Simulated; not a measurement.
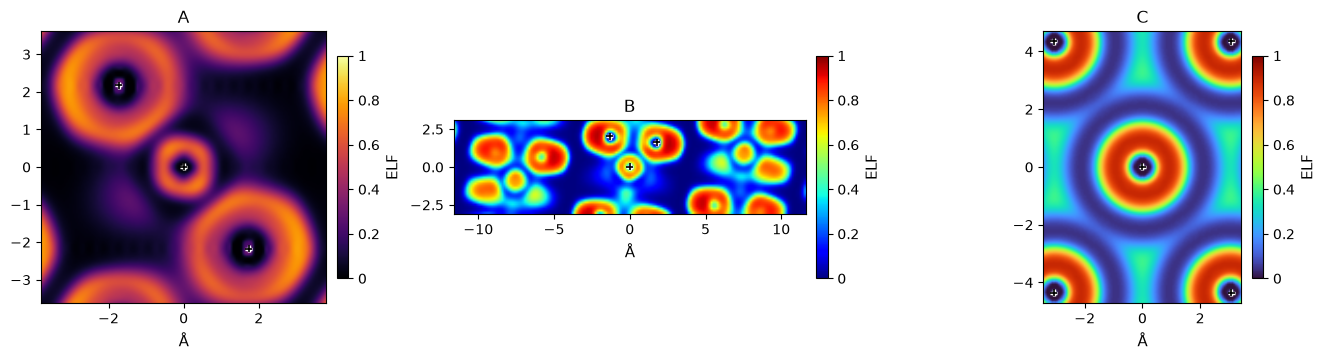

The ELF of 3 systems, each on a plane through atoms (crosses mark nuclei in the plane).

Theory: DFT PBE, scalar-relativistic, plane waves, PAW.

System 1: TiTe₂, the (110) plane of the conventional cell. Space group P-3m1; computed without spin polarisation.

```xyz
3
Lattice="3.7690 0.0000 0.0000 -1.8845 3.2641 0.0000 0.0000 0.0000 6.8981" Properties=species:S:1:pos:R:3 pbc="T T T"
Ti    0.0000    0.0000    0.0000
Te    1.8845    1.0880    1.7305
Te    0.0000    2.1761    5.1677
```

System 2: Cs, the (011) plane of the conventional cell. Space group Im-3m; a cell that goes back to a database of computed crystals (as listed there, or changed since), not necessarily the ambient phase; computed without spin polarisation.

System 3: MoS₂, the (111) plane of the conventional cell. Space group R3m; a cell that goes back to a database of computed crystals (as listed there, or changed since), not necessarily the ambient phase; computed without spin polarisation.

```yaml
crystal:
  lattice:
    - [3.18518, 0.00000, 0.00000]
    - [-1.59259, 2.75844, 0.00000]
    - [0.00000, 0.00000, 22.31500]
  atoms:
    - { symbol: Mo, position: [0.66667, 0.33333, 0.33311] }
    - { symbol: Mo, position: [0.33333, 0.66667, 0.66644] }
    - { symbol: Mo, position: [0.00000, 0.00000, 0.99978] }
    - { symbol: S, position: [0.33333, 0.66667, 0.06980] }
    - { symbol: S, position: [0.00000, 0.00000, 0.40313] }
    - { symbol: S, position: [0.66667, 0.33333, 0.73647] }
    - { symbol: S, position: [0.00000, 0.00000, 0.26309] }
    - { symbol: S, position: [0.66667, 0.33333, 0.59642] }
    - { symbol: S, position: [0.33333, 0.66667, 0.92976] }
```

Question: Match each panel to its system.

Answer: Panel A is system 1, TiTe₂: the plane holds Ti and Te. Ti–Te (2.78 Å): the ELF peaks at about 0.70 in the valence shell of Te, 1.3 Å from its nucleus, and is about 0.60 at the midpoint. Panel B is system 3, MoS₂: the plane holds Mo and S. Mo–S (2.41 Å): the ELF peaks at about 0.85 in the valence shell of S, 0.8 Å from its nucleus, and is about 0.45 at the midpoint. Panel C is system 2, Cs: the plane holds Cs. Cs–Cs (5.33 Å): the ELF is about 0.10 at the midpoint: no shared electron pair shows on this line.

Timing: 3 timed runs behind this (PBE cell relaxation) took 3.3 s to 4.6 min of wall time each, on 1 to 8 threads of various Arm Neoverse and Intel Xeon processors. Launch command of the longest: `dft run input.yaml --threads 1 --pin off --max-ram 2560MiB --backend cpu --events-out ev --progress --plain --runs-dir out`. The hosts were shared, so the times are rough. The program was a development build.
